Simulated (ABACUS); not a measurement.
Run report: Ge, band-structure run (part 2 of 2)

Ge (Fd-3m, 2 atoms in the cell); Kohn-Sham DFT of a periodic cell, rPW86PBE, unnamed-code NC PBE, no spin polarisation (ABACUS 3.10.1); cutoff 1074.85 eV, 6×6×6 k-mesh, fermi-dirac of 0.05 eV. The structure derives from an entry of the Crystallography Open Database.

Geometry of the input (Å; fractional positions):
```
0.0000  2.8289  2.8289
2.8289  0.0000  2.8289
2.8289  2.8289  0.0000
Ge 0.7500  0.7500  0.7500
Ge 0.5000  0.5000  0.5000
```

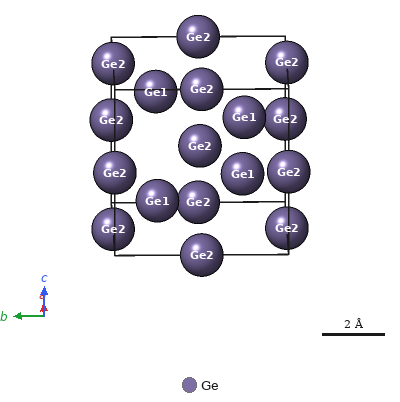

**Figure 1.** The input geometry (spheres-only view of the cell 4 times as large as that of the calculation, set on its symmetry axes, seen at an oblique angle; atoms are numbered from 1 in the order of the input).

What the program printed, continued:
```
----------------------------------------------------------
 E_KohnSham     -357.9353771668      -4869.9606452480
 E_Harris       -356.9015984330      -4855.8953639962
 E_Fermi        0.6770260706         9.2114122543
----------------------------------------------------------

 PW ALGORITHM --------------- ION=   1  ELEC=   2--------------------------------

 Density error is 0.00409055651438
                          Error Threshold = 0.000146245528565
----------------------------------------------------------
     Energy           Rydberg                 eV
----------------------------------------------------------
 E_KohnSham     -357.9358811613      -4869.9675024449
 E_Harris       -357.5462775829      -4864.6666738174
 E_Fermi        0.6969021525         9.4818402222
----------------------------------------------------------

 PW ALGORITHM --------------- ION=   1  ELEC=   3--------------------------------

 Density error is 4.0637294537e-05
                          Error Threshold = 1.46091304085e-05
----------------------------------------------------------
     Energy           Rydberg                 eV
----------------------------------------------------------
 E_KohnSham     -357.9362350492      -4869.9723173369
 E_Harris       -357.9636271429      -4870.3450058911
 E_Fermi        0.7061591385         9.6077879780
----------------------------------------------------------

 PW ALGORITHM --------------- ION=   1  ELEC=   4--------------------------------

 Density error is 1.75062011256e-06
                          Error Threshold = 1.45133194775e-07
----------------------------------------------------------
     Energy           Rydberg                 eV
----------------------------------------------------------
 E_KohnSham     -357.9362421776      -4869.9724143233
 E_Harris       -357.9296487977      -4869.8827067882
 E_Fermi        0.7056957461         9.6014832010
----------------------------------------------------------

 PW ALGORITHM --------------- ION=   1  ELEC=   5--------------------------------

 Density error is 2.25676922875e-08
                          Error Threshold = 6.25221468772e-09
----------------------------------------------------------
     Energy           Rydberg                 eV
----------------------------------------------------------
 E_KohnSham     -357.9362423913      -4869.9724172313
 E_Harris       -357.9357426187      -4869.9656174762
 E_Fermi        0.7057936477         9.6028152213
----------------------------------------------------------

 PW ALGORITHM --------------- ION=   1  ELEC=   6--------------------------------

 Density error is 2.386352589e-09
                          Error Threshold = 8.05989010269e-11
----------------------------------------------------------
     Energy           Rydberg                 eV
----------------------------------------------------------
 E_KohnSham     -357.9362424031      -4869.9724173914
 E_KS(sigma->0) -357.9361859757      -4869.9716496571
 E_Harris       -357.9362430443      -4869.9724261151
 E_band         -19.9480345159       -271.4069333176
 E_one_elec     -183.5185860541      -2496.8984592392
 E_Hartree      111.0990157892       1511.5796569256
 E_xc           -88.0158010872       -1197.5164088211
 E_Ewald        -197.5007581962      -2687.1356707881
 E_entropy(-TS) -0.0001128548        -0.0015354685
 E_descf        0.0000000000         0.0000000000
 E_exx          0.0000000000         0.0000000000
 E_Fermi        0.7058156286         9.6031142867
----------------------------------------------------------

 charge density convergence is achieved
 final etot is -4869.9724174 eV
 EFERMI = 9.6031142867 eV
The vacuum level is 11.262341694 eV

 STATE ENERGY(eV) AND OCCUPATIONS    NSPIN == 1
 1/16 kpoint (Cartesian) = 0.0000 0.0000 0.0000 (925 pws)
       1       -15.2833     0.00925926
       2       -15.2833     0.00925926
       3       -15.2833     0.00925926
       4       -15.2514     0.00925926
       5       -15.2514     0.00925926
       6       -15.0378     0.00925926
       7       -15.0378     0.00925926
       8       -15.0378     0.00925926
       9       -15.0280     0.00925926
      10       -15.0280     0.00925926
      11       -3.19617     0.00925926
      12        9.41932     0.00903055
      13        9.58908     0.00527519
      14        9.58908     0.00527519
      15        9.58908     0.00527519
      16        12.1828    3.63168e-25
      17        12.1828    3.63168e-25
      18        12.1828    3.63168e-25
      19        16.0957    3.73911e-59
      20        19.1847    5.52282e-86
      21        19.1847    5.52282e-86
      22        20.5203        0.00000
      23        20.5203        0.00000
      24        20.5203        0.00000

 2/16 kpoint (Cartesian) = 0.11785 0.11785 0.11785 (917 pws)
       1       -15.2957      0.0740741
       2       -15.2957      0.0740741
       3       -15.2791      0.0740741
       4       -15.2335      0.0740741
       5       -15.2335      0.0740741
       6       -15.0568      0.0740741
       7       -15.0568      0.0740741
       8       -15.0427      0.0740741
       9       -15.0119      0.0740741
      10       -15.0119      0.0740741
      11       -2.86214      0.0740741
      12        6.36950      0.0740741
      13        9.07669      0.0740721
      14        9.07669      0.0740721
      15        10.4863    1.57763e-09
      16        12.8646    3.47616e-30
      17        12.8646    3.47616e-30
      18        13.7173    1.36216e-37
      19        17.4814    2.75351e-70
      20        18.0755    1.90259e-75
      21        18.0755    1.90259e-75
      22        19.7172        0.00000
      23        22.9310        0.00000
      24        22.9310        0.00000

 3/16 kpoint (Cartesian) = 0.23570 0.23570 0.23570 (919 pws)
       1       -15.3058      0.0740741
       2       -15.3058      0.0740741
       3       -15.2706      0.0740741
       4       -15.2146      0.0740741
       5       -15.2146      0.0740741
       6       -15.0719      0.0740741
       7       -15.0719      0.0740741
       8       -15.0529      0.0740741
       9       -15.0007      0.0740741
      10       -15.0007      0.0740741
      11       -1.93835      0.0740741
      12        3.48170      0.0740741
      13        8.43715      0.0740741
      14        8.43715      0.0740741
      15        9.95320    6.73722e-05
      16        13.4170    5.52900e-35
      17        13.4170    5.52900e-35
      18        16.6011    1.21768e-62
      19        17.5430    8.03106e-71
      20        18.6706    1.28933e-80
      21        18.6706    1.28933e-80
      22        22.0128        0.00000
      23        25.4325        0.00000
      24        25.4325        0.00000

 4/16 kpoint (Cartesian) = 0.35355 0.35355 0.35355 (925 pws)
       1       -15.3080      0.0370370
       2       -15.3080      0.0370370
       3       -15.2661      0.0370370
       4       -15.2093      0.0370370
       5       -15.2093      0.0370370
       6       -15.0755      0.0370370
       7       -15.0755      0.0370370
       8       -15.0581      0.0370370
       9       -14.9975      0.0370370
      10       -14.9975      0.0370370
      11       -1.13177      0.0370370
      12        1.99247      0.0370370
      13        8.20002      0.0370370
      14        8.20002      0.0370370
      15        9.72718     0.00285829
      16        13.4033    3.63465e-35
      17        13.4033    3.63465e-35
      18        16.8309    6.14491e-65
      19        20.1627        0.00000
      20        20.5730        0.00000
      21        20.8851        0.00000
      22        20.8851        0.00000
      23        22.1097        0.00000
      24        22.1097        0.00000

 5/16 kpoint (Cartesian) = 0.0000 0.0000 0.23570 (911 pws)
       1       -15.2935      0.0555556
       2       -15.2929      0.0555556
       3       -15.2929      0.0555556
       4       -15.2357      0.0555556
       5       -15.2128      0.0555556
       6       -15.0899      0.0555556
       7       -15.0423      0.0555556
       8       -15.0232      0.0555556
       9       -15.0232      0.0555556
      10       -15.0100      0.0555556
      11       -2.74734      0.0555556
      12        6.33095      0.0555556
      13        8.32543      0.0555556
      14        8.32543      0.0555556
      15        11.2251    4.53579e-16
      16        12.2399    6.95083e-25
      17        14.0041    3.29965e-40
      18        14.0041    3.29965e-40
      19        16.5883    1.18050e-62
      20        18.0585    2.00700e-75
      21        19.6552        0.00000
      22        21.4615        0.00000
      23        21.4615        0.00000
      24        22.3240        0.00000

 6/16 kpoint (Cartesian) = 0.11785 0.11785 0.35355 (912 pws)
       1       -15.3136       0.222222
       2       -15.3034       0.222222
       3       -15.2737       0.222222
       4       -15.2152       0.222222
       5       -15.1874       0.222222
       6       -15.1153       0.222222
       7       -15.0641       0.222222
       8       -15.0377       0.222222
       9       -15.0058       0.222222
      10       -14.9932       0.222222
      11       -1.99728       0.222222
      12        4.12148       0.222222
      13        7.33112       0.222222
      14        7.71835       0.222222
      15        11.3894    6.78571e-17
      16        12.6745    4.67173e-28
      17        14.6036    8.18571e-45
      18        14.8841    2.99437e-47
      19        18.0655    6.97355e-75
      20        19.3937    2.02696e-86
      21        19.9765        0.00000
      22        21.7231        0.00000
      23        24.2259        0.00000
      24        25.4514        0.00000

[... levels at 10 further k points ...]

------------------------------------------------------------------------------------------
 TOTAL-FORCE (eV/Angstrom)
------------------------------------------------------------------------------------------
                       Ge1         0.0000000000         0.0000000000         0.0000000000
                       Ge2         0.0000000000         0.0000000000         0.0000000000
------------------------------------------------------------------------------------------

----------------------------------------------------------------
 TOTAL-STRESS (KBAR)
----------------------------------------------------------------
        62.7150371722        -0.0000000000         0.0000000000
        -0.0000000000        62.7150371722         0.0000000000
        -0.0000000000         0.0000000000        62.7150371722
----------------------------------------------------------------
 TOTAL-PRESSURE: 62.715037 KBAR

 --------------------------------------------
 !FINAL_ETOT_IS -4869.9724173913646155 eV
 --------------------------------------------
```

Key numbers:

| quantity | value |
| --- | --- |
| outcome | converged |
| space group (tolerance 0.01 Å) | Fd-3m (227) |
| electrons treated | 28 |
| free energy | −4869.9724 eV |
| Fermi energy of the self-consistent step | 9.603 eV |
| gap on the k-point mesh | none (metallic) |
| pressure | 6.27 GPa |
| largest force (length of the vector) | under 0.001 eV/Å |
| hardware | 4 threads of Intel Xeon @ 2.50GHz (Skylake/Cascade Lake), 16 GiB of memory available, shared host |

Remarks:

The cell is under a pressure of 6.3 GPa at this level, so it is not at its volume of zero pressure.
